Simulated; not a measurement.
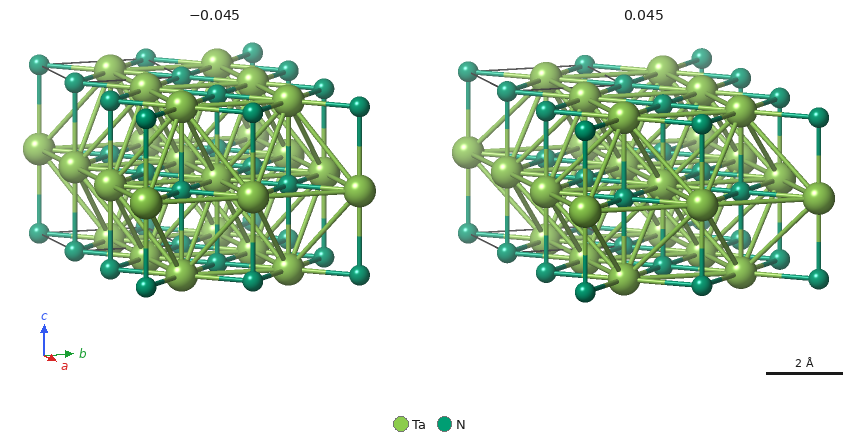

Solid TaN (set up in Fm-3m), under biaxial strain in the a–b plane (c relaxed, atoms fixed by symmetry), with energies (extrapolated to zero smearing) counted from the relaxed crystal, which is the row at zero; the cubic crystal is set up in a tetragonal cell with a = a(cubic)/√2 and c = a(cubic). The picture shows the first and the last member. A ball-and-stick model of the cell of the calculation, repeated 3 × 2 × 1 with one cell outlined, seen slightly off an axis.

Computed with an electronic-structure code: DFT r2SCAN, scalar-relativistic, plane waves, PAW. (plane-wave cutoff 500 eV; k-point mesh 16 × 16 × 12; occupations gaussian; smearing width 0.1 eV; no spin polarisation; force threshold 0.008 eV/Å)

| strain | energy (meV/atom) | a (Å) | c (Å) |
| --- | --- | --- | --- |
| −0.045 | 129.93 | 2.969 | 4.507 |
| −0.03 | 53.78 | 3.016 | 4.462 |
| −0.015 | 12.35 | 3.062 | 4.428 |
| 0.0 | 0.00 | 3.109 | 4.397 |
| 0.015 | ? | ? | ? |
| 0.03 | 43.12 | 3.202 | 4.345 |
| 0.045 | 93.25 | 3.249 | 4.323 |

Estimate the missing row from the others, and compare with the calculation.

A parabola through three neighbouring rows (−0.015, 0.0, 0.03) gives, with Lagrange weights, (−0.3333)(12.35) + (1.0000)(0.00) + (0.3333)(43.12) = 10.26 meV/atom. The calculation gives 11.03 meV/atom (a = 3.155 Å, c = 4.366 Å). The estimate is 0.77 meV/atom too low. From the first member to the last: Ta–Ta 2.969 → 3.249 Å, N–Ta 2.099 → 2.297 Å, N–Ta 2.254 → 2.161 Å.

The whole series:

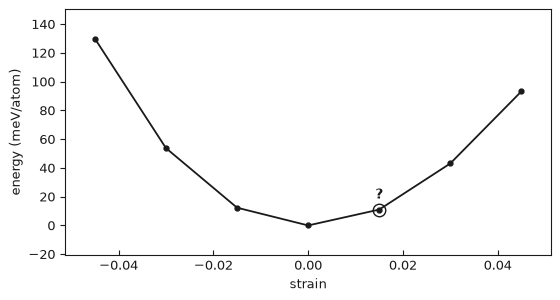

Whether another phase lies lower wasn't checked.

Wall time of the runs with 4 atoms in the input, where recorded: r2SCAN single point, 20 s on one thread of Intel Xeon 6975P-C (Granite Rapids); r2SCAN cell relaxation (6 runs), 3.8 to 4.9 min each on one thread of Intel Xeon at 2.5 GHz (Skylake/Cascade Lake). Launch command: `dft run input.yaml --threads 1 --pin off --max-ram 2560MiB --backend cpu --events-out ev --progress --plain --runs-dir out`. The times give a sense of scale, and aren't a controlled comparison. The hosts were shared, and the program was a development build.
